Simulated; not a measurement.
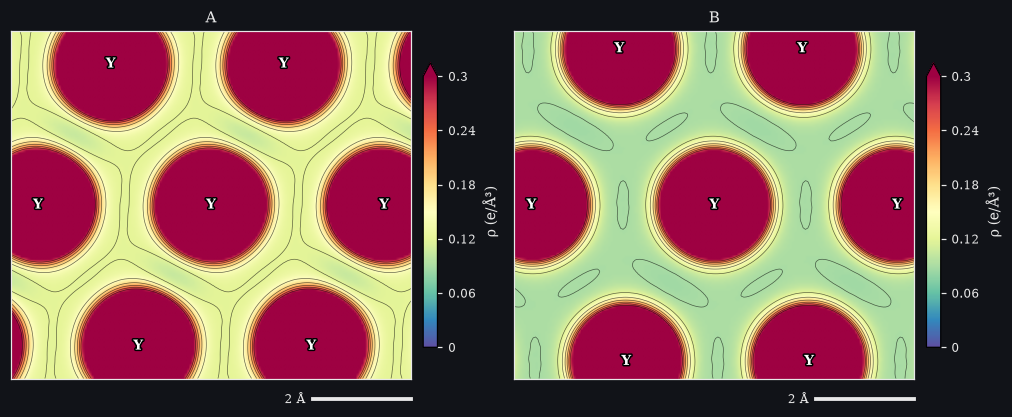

Y. The valence electron density of two cells that differ in size and shape, on the (100) plane of each (indices in the axes of the calculation cell), at one length scale and on one colour scale; one has 28.1 and the other 35.9 Å³ an atom.

Space group I4/mmm; computed without spin polarisation.

All numbers below come from DFT r2SCAN, scalar-relativistic, plane waves, PAW.

Core electrons are frozen (PAW), and the valence fields are smoothed inside the atomic spheres.

The larger cell:

```xyz
1
Lattice="0.0000 2.5844 2.6838 2.5844 0.0000 2.6838 2.5844 2.5844 0.0000" Properties=species:S:1:pos:R:3 pbc="T T T"
Y     0.0000    0.0000    0.0000
```

The smaller cell: a = 3.526 Å, b = 3.526 Å, c = 3.233 Å, α = 62.71°, β = 62.71°, γ = 54.59°.

Which is the denser cell? Describe the effect of the change.

Panel A is the smaller cell, by 22 % in volume. From the larger cell to the smaller, Y–Y goes from 3.65 to 3.23 Å, and the density at its midpoint from 0.09 to 0.1 e/Å³, the ELF there from 0.20 to 0.05; the pressure goes from −2.5 to 8 GPa.

Of two timed runs behind this (r2SCAN single point), the shorter took 17 s of wall time and the longer 23 s, on one thread of Arm Neoverse V1. Launch command: `dft run input.yaml --threads 1 --pin off --max-ram 2560MiB --backend cpu --events-out ev --progress --plain --runs-dir out`. The hosts were shared, and the program was a development build.
